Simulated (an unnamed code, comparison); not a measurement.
System: ZrGeSe (PbFCl-type tetragonal), space group P4/nmm (No. 129).

Calculation (unnamed code): density functional and related methods for the ideal system with static nuclei, beside a published experiment.

The measurement: bulk crystal, source of value not stated.

Settings: LDA: 420 eV, k mesh 10×10×6, own relaxed cell; PBEsol: 420 eV, k mesh 10×10×6, own relaxed cell; r2SCAN: 500 eV, k mesh 10×10×4, own relaxed cell.

Describe the result: the lattice constant a (P4/nmm, standard setting) by several levels of theory beside the measured value. The cases: LDA; PBEsol; r2SCAN.

The measured value is 3.706 Å. Nearest: r2SCAN. From nearest to farthest: r2SCAN 3.718 (+0.3 %); PBEsol 3.683 (−0.6 %); LDA 3.654 (−1.4 %) (values in Å). The measurement lies within the span of the levels.

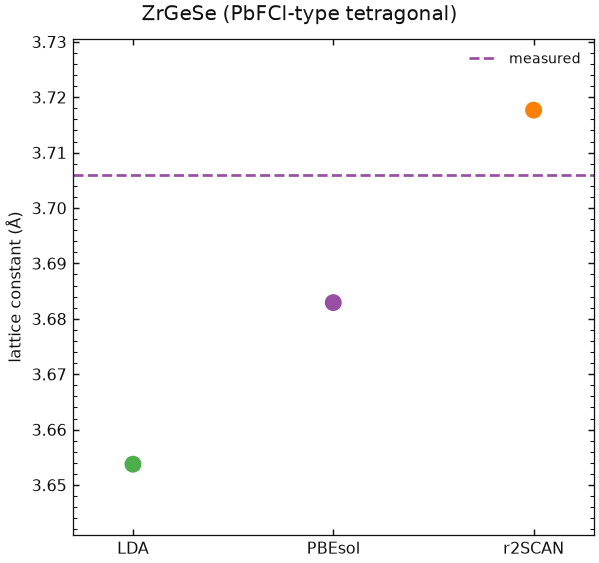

Note: measured value quoted from an earlier experiment; about the measurement: Experimental literature value used as fixed input for the calculations; measurement temperature and source not stated in passage; about the measurement and the calculation: same in-plane lattice constant of the same tetragonal phase; measured at unstated temperature, computed for static nuclei.

Notes kept with the whole set of runs made for this paper; some concern runs or levels that aren't shown here:
- The r2SCAN cell is sensitive to the k mesh: c moves from 8.342 to 8.378 Å between the 6×6×4 mesh of the earlier, looser relaxation and the final 10×10×4 mesh; a still denser mesh was not tried.
- The levels differ in their occupations: smearing of 0.1 eV for LDA, r2SCAN; smearing of 0.15 eV for PBEsol.
- Plain PBE (with or without D3, U or spin-orbit coupling) is not among the levels shown.

Wall-clock times with 6 atoms in the input, where recorded: r2SCAN single point, 4.7 s on 4 threads; LDA single point, 5.3 s on 2 threads; r2SCAN cell relaxation (2 runs), 43 to 93 s each on 4 threads; PBEsol cell relaxation, 2 min on 2 threads; LDA cell relaxation, 3.3 min on 2 threads. They ran on AMD EPYC (Zen 3) or Intel Xeon Platinum 8375C (Ice Lake), where recorded. This isn't a like-for-like benchmark. Some hosts were shared, so the times are rough. The unnamed code was a development build.
